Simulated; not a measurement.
System: TiAl$_{2}$ (slab).

Input file:

```
crystal:
  lattice:
    - [5.6153944727, 0.0, 0.0]
    - [-1.3775184133, 6.2347826813, 0.0]
    - [0.0, 0.0, 25.0870991952]
  atoms:
    - { symbol: Ti, position: [0.6944543994, 0.7544565211, 0.2989584384] }
    - { symbol: Al, position: [0.1865884344, 0.7223912535, 0.3007997285] }
    - { symbol: Al, position: [0.5342430817, 0.1013619859, 0.3364612124] }
    - { symbol: Al, position: [0.0342430817, 0.1013619859, 0.3364612124] }
    - { symbol: Al, position: [0.8818977291, 0.4803327184, 0.3721226963] }
    - { symbol: Ti, position: [0.374031764, 0.4482674507, 0.3739639864] }
    - { symbol: Ti, position: [0.2286974811, 0.855818507, 0.4079842968] }
    - { symbol: Al, position: [0.7208315161, 0.8237532394, 0.4098255869] }
    - { symbol: Al, position: [0.0684861634, 0.2027239718, 0.4454870708] }
    - { symbol: Al, position: [0.5684861634, 0.2027239718, 0.4454870708] }
    - { symbol: Al, position: [0.4161408108, 0.5816947043, 0.4811485547] }
    - { symbol: Ti, position: [0.9082748457, 0.5496294366, 0.4829898448] }
    - { symbol: Ti, position: [0.7629405628, 0.9571804929, 0.5170101552] }
    - { symbol: Al, position: [0.2550745978, 0.9251152253, 0.5188514453] }
    - { symbol: Al, position: [0.6027292451, 0.3040859577, 0.5545129292] }
    - { symbol: Al, position: [0.1027292451, 0.3040859577, 0.5545129292] }
    - { symbol: Al, position: [0.9503838925, 0.6830566902, 0.5901744131] }
    - { symbol: Ti, position: [0.4425179275, 0.6509914226, 0.5920157032] }
    - { symbol: Ti, position: [0.2971836445, 0.0585424788, 0.6260360136] }
    - { symbol: Al, position: [0.7893176795, 0.0264772112, 0.6278773037] }
    - { symbol: Al, position: [0.1369723269, 0.4054479436, 0.6635387876] }
    - { symbol: Al, position: [0.6369723269, 0.4054479436, 0.6635387876] }
    - { symbol: Al, position: [0.4846269742, 0.7844186761, 0.6992002715] }
    - { symbol: Ti, position: [0.9767610092, 0.7523534085, 0.7010415616] }
basis:
  ecutwfc: 420
kpoints:
  mp_grid: { grid: [7, 6, 1] }
hamiltonian:
  xc: pbe
scf:
  occupations: { method: gaussian, width: 0.1 }
output:
  forces: true
  stress: true
  eigenvalues: true
  write_density: true
  write_potential: true
  elf: true
  volumetric_format: npy
efield:
  axis: 3
  dipole_correction: true
  ramp_width: 0.04
```

Command:

```sh
dft run input.yaml --threads 2 --pin off --max-ram 5120MiB --backend cpu --events-out ev --progress --plain --runs-dir out
```

Not relaxed (largest force component 1.1 eV/Å); computed without spin polarisation.

These are results of DFT PBE, scalar-relativistic, plane waves, PAW, not measurements.

### What can the converged valence pseudo-density and electron localisation function tell about the bonding?

Ti–Al (2.76 Å): the density is about 0.24 e/Å³ at the midpoint; the ELF is about 0.45 at the midpoint.
Ti–Ti (3.01 Å): ρ is about 0.2 e/Å³ halfway; the ELF is about 0.40 at the midpoint.
Ti–Al (2.82 Å): the density is about 0.21 e/Å³ at the midpoint; the ELF is about 0.40 at the midpoint.
Al–Al (2.88 Å): ρ is about 0.21 e/Å³ halfway; the ELF peaks at about 0.65 between the atoms.

### Does the calculation give a band gap?

It has no gap at the Fermi level at this level of theory.

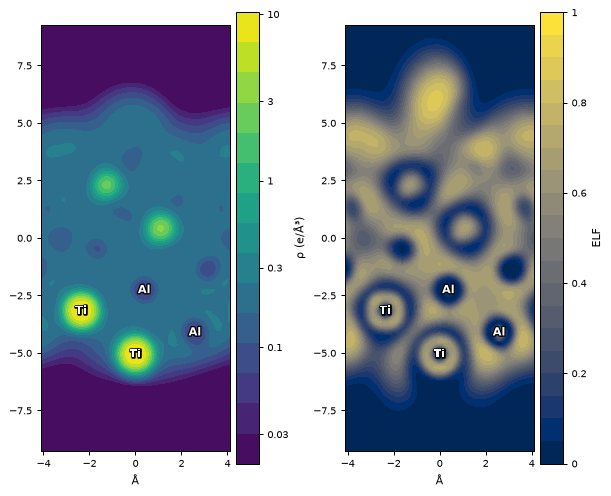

Computed valence pseudo-density and electron localisation function on the (11̄0) plane of the calculation cell, a cut from vacuum to vacuum, in this order. Atoms just off the plane (Al, 0.3 Å away and Ti, 0.6 Å away) can leave unmarked features too.

The density is the valence pseudo-density of a PAW calculation; it isn't the true density close to the nuclei.

Cost: the PBE single point behind this (24 atoms in its input) took 3.4 min of wall time on 2 threads of Arm Neoverse V2, with a peak memory of 2.1 GiB. The host was shared with other jobs. The program was a development build.
